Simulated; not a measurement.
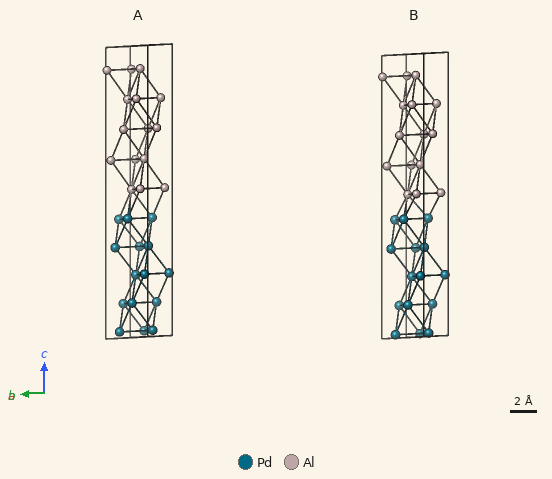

Two geometries of an interface cell of composition AlPd, drawn at one scale. One is the start of a relaxation, the other its converged end. Style: ball-and-stick. Shown: the conventional cell (2 times the calculation's cell), from a free direction. Lengths and directions refer to the drawn axes.

Theory: DFT PBEsol, scalar-relativistic, plane waves, PAW. Settings: plane-wave cutoff 420 eV; k-point mesh 15 × 15 × 2; occupations gaussian; smearing width 0.1 eV; no spin polarisation; cell relaxed at fixed a, b, gamma; force threshold 0.02 eV/Å; at most 70 steps.

**Which of the two is the end point?**

Structure B is the relaxed one. Case: coherent stack. The largest moves relative to the cell, 0.22 Å, are those of Pd atoms. By element the largest moves are Pd 0.22 Å, Al 0.08 Å. The drawn cell changes as follows: a unchanged at 4.746 Å, b unchanged at 2.740 Å, c 23.196 → 22.536 Å (−2.8 %), β 94.3° → 94.0°; the volume changes by −2.8 %. Near-neighbour distances that change, for instance: Al–Pd 2.811 → 2.517 Å, Al–Al 2.881 → 2.817 Å, Pd–Pd 2.740 → 2.799 Å, Al–Al 2.858 → 2.815 Å. The energy falls by 0.599 eV per cell of the calculation in 3 accepted moves (4 points after the start). Largest force component: 1.5 eV/Å at the start, 0.0062 eV/Å at the end. Pressure: 0.82 GPa at the start and 4.71 GPa at the end. The SCF was repeated once at an unchanged geometry on a basis and grid sized afresh for the cell, which shifted the energy by 1.4 meV per cell of the calculation at most.

Run time: the PBEsol cell relaxation behind this (10 atoms in its input) needed 6.2 min of wall time on one thread (processor not recorded). The program was a development build.
